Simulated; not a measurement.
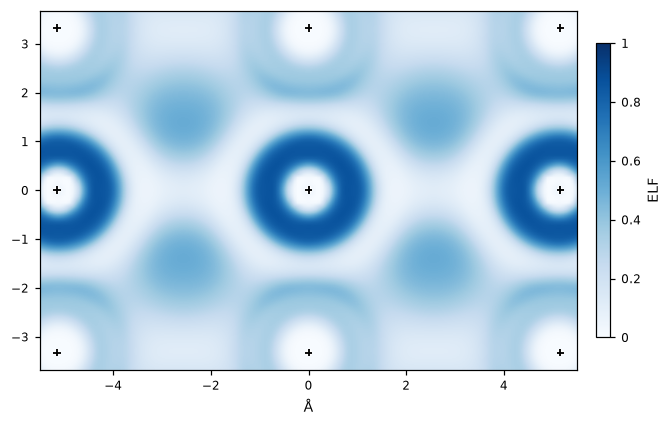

The ELF on a plane through atoms (crosses mark nuclei in the plane).

The calculation used an electronic-structure code, DFT PBEsol, scalar-relativistic, plane waves, PAW.

Candidates:
A. Au, a = 4.08 Å, b = 4.08 Å, c = 4.08 Å, α = 90.00°, β = 90.00°, γ = 90.00°. Space group Fm-3m; a cell that goes back to a database of computed crystals (as listed there, or changed since), not necessarily the ambient phase.
B. Ti, a = 2.90 Å, b = 2.90 Å, c = 4.59 Å, α = 90.00°, β = 90.00°, γ = 120.00°. Space group P6₃/mmc; computed without spin polarisation.
C. BaSn₅, a = 5.16 Å, b = 5.16 Å, c = 6.65 Å, α = 90.00°, β = 90.00°, γ = 120.00°. Space group P6/mmm; a structure from a database of computed crystals, not necessarily the ambient phase; changed on purpose from its base cell (volume × 0.88, shape and atoms relaxed); computed pressure about 7 GPa in this cell.

### Which candidate gave the map?

Candidate C: BaSn₅ on the (010) plane of the conventional cell, which holds Ba and Sn. Ba–Sn (3.32 Å): the ELF is about 0.20 at the midpoint: no shared electron pair shows on this line.

Timing: 3 timed runs behind this (inputs of 2 to 6 atoms) took 15 to 77 s of wall time each, on 1 to 2 threads of Arm Neoverse V2 or Intel Xeon 6975P-C (Granite Rapids). The hosts were shared, so the times are rough. The program was a development build.
